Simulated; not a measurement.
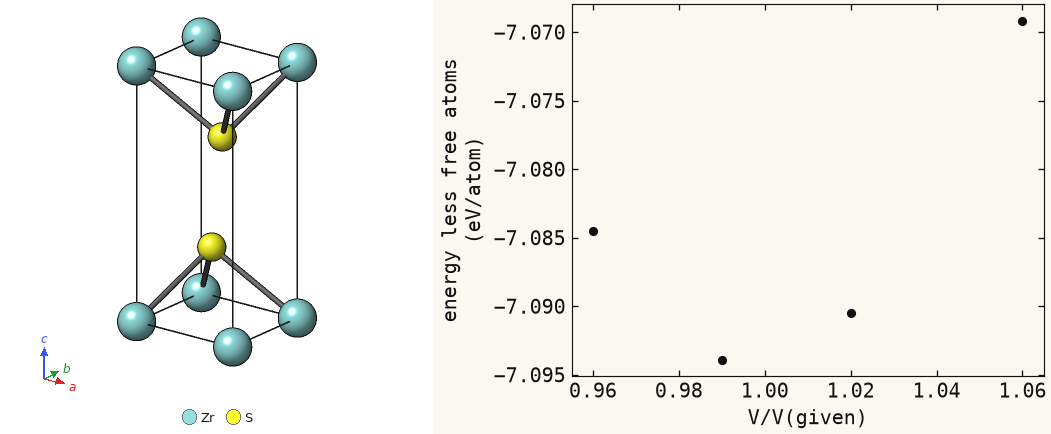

The picture above shows the energy less free atoms against V/V(given) for ZrS₂, space group P-3m1 (No. 164). The conventional cell is drawn beside the plot.

Starting cell:
```
CELL_PARAMETERS angstrom
3.63000 0.00000 0.00000
-1.81500 3.14370 0.00000
0.00000 0.00000 5.85000
ATOMIC_POSITIONS crystal
Zr 0.00000 0.00000 0.00000
S 0.33333 0.66667 0.24920
S 0.66667 0.33333 0.75080
```

How it was computed, with an electronic-structure code: periodic Kohn-Sham DFT of a crystal at fixed atoms, scaled to the stated factor times the given cell; pressure positive in compression, energy less spherical unpolarised free atoms. Level: PBEsol.

```tsv
setting	value
method	all-electron LAPW
relativity	scalar
k mesh	8×8×4
occupations	Fermi–Dirac
smearing width	0.02 eV
basis error target	1 (meV/atom)
nucleus	Gaussian
```

V(given) is 22.25 Å³/atom.

From this curve and the settings, what does the calculation give for the pressure at the same points?

The pressure falls from 3.950 GPa at V/V(given) 0.96 to −5.357 GPa at 1.06, and changes sign near 1.00.

```tsv
V/V(given)	pressure (GPa)
0.96	3.950
0.99	0.646
1.02	-2.190
1.06	-5.357
```

Note: the atomic fractions, and in a volume scan the shape, are frozen while scaling, which makes layered, chain and framework solids too stiff.

Run times: 4 timed runs behind this (inputs of 3 atoms) needed 21 to 22 s of wall time each, on one thread of Arm Neoverse V1. Launch command: `dft run input.yaml --threads 1 --pin off --max-ram 4096MiB --backend cpu --events-out ev --progress --plain --runs-dir out`. The hosts were shared, so the times are rough. The program was a development build.
